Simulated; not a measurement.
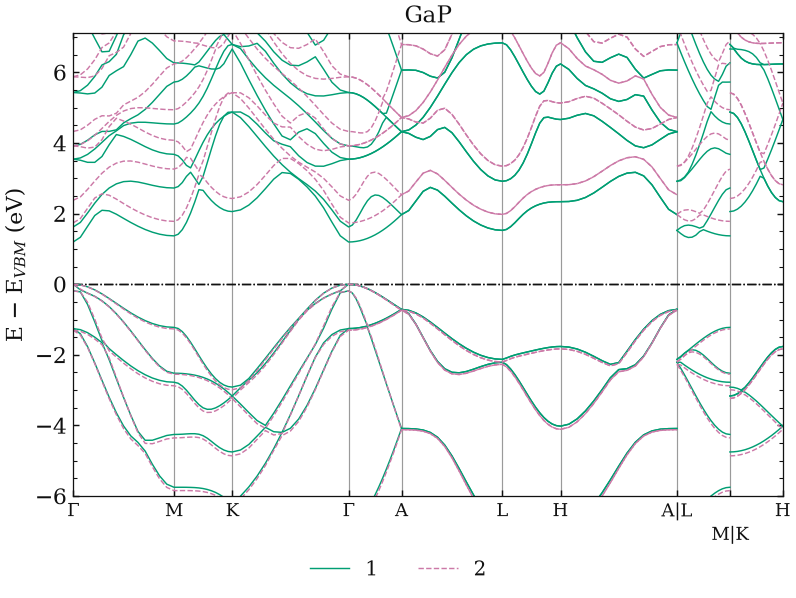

Band structures of wurtzite GaP, space group P6_3mc (No. 186), 4 atoms in the cell (a = 3.842 Å, c = 6.333 Å (hexagonal axes)), by two methods on the same cell. Each is counted from its own valence-band top.

Which curve is which? The methods: LDA, r2SCAN.

Answer. 1 is LDA; 2 is r2SCAN. LDA gives a gap of 1.20 eV along the path and r2SCAN gives a gap of 1.74 eV along the path.

Settings. LDA: built-in PAW, no spin polarisation, no spin-orbit coupling, 8×8×4 k mesh, 420 eV cutoff, Fermi-Dirac smearing of 0.05 eV. r2SCAN: built-in PAW, no spin polarisation, no spin-orbit coupling, 8×8×4 k mesh, 500 eV cutoff, Fermi-Dirac smearing of 0.05 eV.

The PAW data sets were made with another functional. LDA, GGA and most meta-GGA functionals understate gaps. The usual form of GaP is zincblende.

Wall times with 4 atoms in the input: LDA band structure, 9.1 s; r2SCAN band structure, 14 s. They ran on 2 threads of Intel Xeon at 2.7 GHz. This isn't a like-for-like benchmark. The hosts were shared with other jobs. The program was a development build.
